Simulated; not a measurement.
System: SiNi.

The calculation's input:

```
crystal:
  lattice:
    - [4.503694, 0.0, 0.0]
    - [0.0, 4.503694, 0.0]
    - [0.0, 0.0, 4.503694]
  atoms:
    - { symbol: Ni, position: [0.149504, 0.149504, 0.149504], spin: 1.0 }
    - { symbol: Ni, position: [0.649504, 0.350496, 0.850496], spin: 1.0 }
    - { symbol: Ni, position: [0.850496, 0.649504, 0.350496], spin: 1.0 }
    - { symbol: Ni, position: [0.350496, 0.850496, 0.649504], spin: 1.0 }
    - { symbol: Si, position: [0.84683, 0.84683, 0.84683] }
    - { symbol: Si, position: [0.34683, 0.65317, 0.15317] }
    - { symbol: Si, position: [0.15317, 0.34683, 0.65317] }
    - { symbol: Si, position: [0.65317, 0.15317, 0.34683] }
hamiltonian:
  xc: rpbe
  pseudopotentials: { kind: paw }
  dispersion: d3bj
magnetization:
  spin_polarized: true
kpoints:
  mp_grid: { grid: [6, 6, 6] }
scf:
  occupations: { method: fermi_dirac, width: 0.05 }
output:
  forces: true
  stress: true
  eigenvalues: true
  write_density: true
  write_potential: true
  elf: true
  volumetric_format: npy
relax:
  f_tol: 0.01
  max_steps: 40
  cell: { stress_tol: 0.05 }
```

Run with:

```sh
dft run input.yaml --threads 4 --pin off --max-ram 11264MiB --backend cpu --events-out ev --progress --plain --runs-dir out
```

Below, planes, directions and counts refer to the conventional cell (a = 4.30 Å, b = 4.30 Å, c = 4.30 Å, α = 90.00°, β = 90.00°, γ = 90.00°).

The fields are those of the run's last geometry, not of the input's.

Space group P2₁3; a cell that goes back to a database of computed crystals (as listed there, or changed since), not necessarily the ambient phase; the program warned that a starting moment wasn't kept; spin-polarised, but the moments vanished.

Method: Kohn-Sham DFT of a periodic cell, RPBE with D3(BJ), built-in PAW.

What will maps of the valence pseudo-density and electron localisation function show?

Answer. Si–Ni (2.32 Å): ρ at the midpoint is about 0.49 e/Å³; the ELF peaks at about 0.70 between the atoms.

Does the calculation give a band gap?

Answer. It is gapless in this calculation (a metal or semimetal).

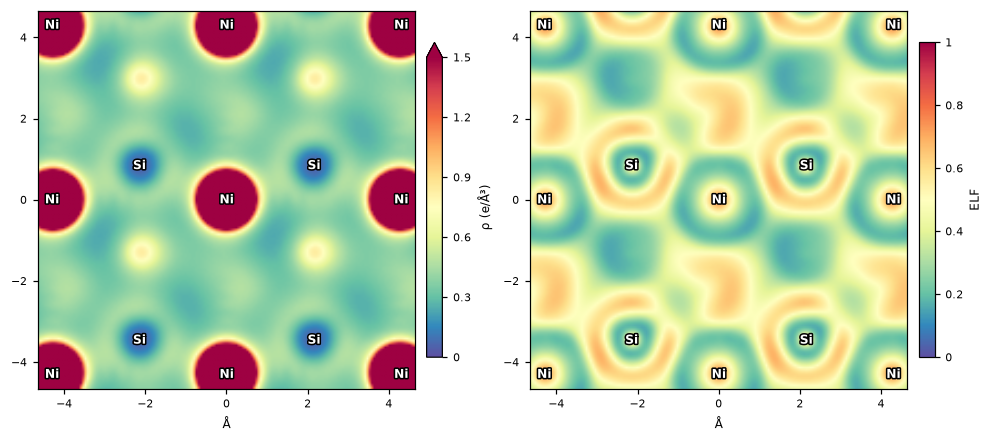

Computed valence pseudo-density and electron localisation function on the (010) plane of the conventional cell, in this order. Atoms just off the plane (Ni, 0.9 Å away and Si, 0.8 Å away) can leave unmarked features too.

Core electrons are frozen (PAW), and the valence fields are smoothed inside the atomic spheres.

Timing: the RPBE+D3(BJ) cell relaxation behind this (8 atoms in its input) took 44 s of wall time on 4 threads of Intel Xeon 6975P-C (Granite Rapids), with a peak memory of 0.6 GiB. The host was shared, so the time is rough. The program was a development build.
